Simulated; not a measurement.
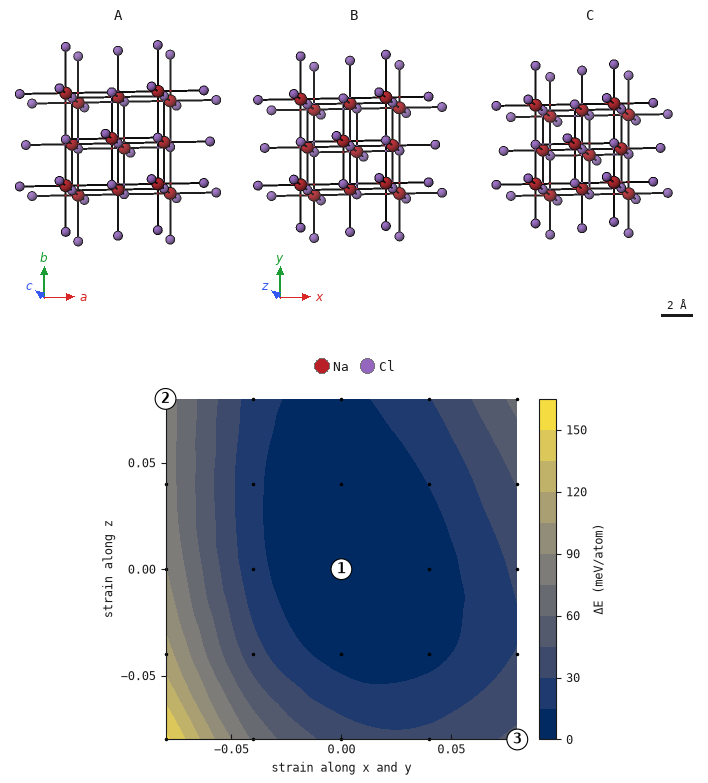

Energy scan for crystalline NaCl (Fm-3m), in which the cell is strained equally along x and y and separately along z, with the atoms kept at their fractional coordinates. x, y and z are the Cartesian axes of the input. The map is interpolated between the computed points (dots). The frames are shuffled; each belongs to one numbered point. The picture is a ball-and-stick view of the conventional cell (4 times the calculation's cell), seen along the c axis, with a slight tilt. Lengths and directions refer to the drawn axes.

The calculation used an electronic-structure code, DFT PBE, scalar-relativistic, plane waves, PAW. (plane-wave cutoff 420 eV; k-point mesh 8 × 8 × 8; occupations gaussian; smearing width 0.05 eV; no spin polarisation). Energies (free energies at the smearing named) are counted from the cell as listed in its source, which wasn't relaxed.

Which frame belongs to which numbered point?

Point 1 is frame B, at (0.000, 0.000) and 0.0 meV/atom; 2 is frame C, at (−0.080, 0.080) and 82.9 meV/atom; 3 is frame A, at (0.080, −0.080) and 48.1 meV/atom. In pairs of (strain along x and y; strain along z): the lowest computed point lies at (0.000, 0.000) (0.0 meV/atom), the highest at (−0.080, −0.080) (153.9 meV/atom). The valley is tilted: raising the in-plane strain is made harder by raising the strain along z. Over the ranges scanned the energy rises more along the first axis, the in-plane strain. The pressure runs from −3.1 GPa at (0.080, 0.080) to 11.7 GPa at (−0.080, −0.080).

Timing: 25 of the runs behind this (PBE single point; inputs of 2 atoms) took 1.2 to 3.1 s of wall time each (median 1.8 s), on one thread of Arm Neoverse V1. Launch command: `dft run input.yaml --threads 1 --pin off --max-ram 2560MiB --backend cpu --events-out ev --progress --plain --runs-dir out`. The hosts were shared, and the program was a development build.
